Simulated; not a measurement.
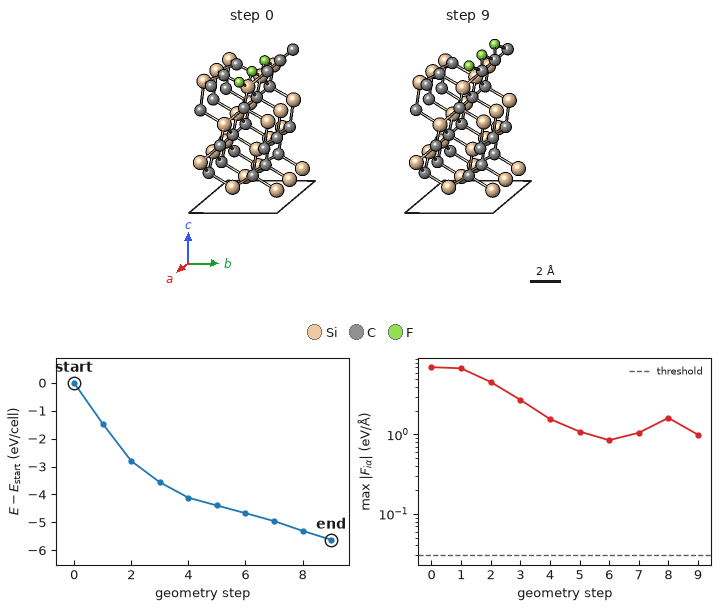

First and last geometry of a constrained relaxation of a slab of composition Si8C8F (cut from the P6_3mc phase), with the history of the run. A ball-and-stick model of the 3 × 1 repeat of the cell, outlined in the plane, without the vacuum (origin shifted), seen slightly off an axis.

Case: F put at a hollow C-C site. The slab is the (1 0 1) face of SiC with F on it. 8 atoms are held fixed.

These are results of DFT r2SCAN, scalar-relativistic, plane waves, PAW, not measurements. Settings: plane-wave cutoff 500 eV; k-point mesh 9 × 5 × 1; occupations gaussian; smearing width 0.05 eV; collinear spin; dipole correction; atoms relaxed in a fixed cell; force threshold 0.03 eV/Å; at most 70 steps.

**What do the curves and the structures tell?**

The run was cut off at its time limit before it had confirmed the relaxation, so the last structure need not be the relaxed one. The atom that moves furthest is the F atom (1.56 Å at 39° to the normal (+c side)). Largest moves by element: F 1.56 Å, Si 0.10 Å, C 0.09 Å. The lattice vectors keep their values. Some distances before and after: C–F 1.799 → 3.054 Å, F–Si 1.687 → 2.655 Å, C–F 2.226 → 1.731 Å, C–F 2.225 → 1.766 Å. Bonds break, among them: F–Si (1.69 → 2.64 Å), F–Si (1.69 → 2.65 Å). Among the angles between lasting bonds that change: C–Si–C 117.3° → 109.6°, C–Si–C 97.4° → 103.3°, Si–C–Si 117.2° → 112.2°. The energy falls by 5.621 eV per cell of the calculation in 9 geometry steps. Largest force component: 7 eV/Å at the start, 0.99 eV/Å at the end.

| step | E − E(0), meV/atom | largest force component, eV/Å |
| --- | --- | --- |
| 0 | 0.00 | 7.0388 |
| 1 | -85.82 | 6.8104 |
| 2 | -164.57 | 4.5778 |
| 3 | -209.39 | 2.7320 |
| 4 | -242.01 | 1.5668 |
| 5 | -258.43 | 1.0895 |
| 6 | -274.61 | 0.8474 |
| 7 | -291.29 | 1.0496 |
| 8 | -311.92 | 1.6172 |
| 9 | -330.64 | 0.9942 |

Limits of the set-up: the periodic images lie only 3.1 Å apart, so the values are limited by the cell's size.

Run time: the r2SCAN relaxation behind this (17 atoms in its input) was stopped at its time limit after 70 min of wall time on 2 threads of Arm Neoverse V2, with a peak memory of 3.4 GiB. Launch command: `dft run input.yaml --threads 2 --pin off --max-ram 5120MiB --backend cpu --events-out ev --progress --plain --runs-dir out`. The host was shared with other jobs. The program was a development build.
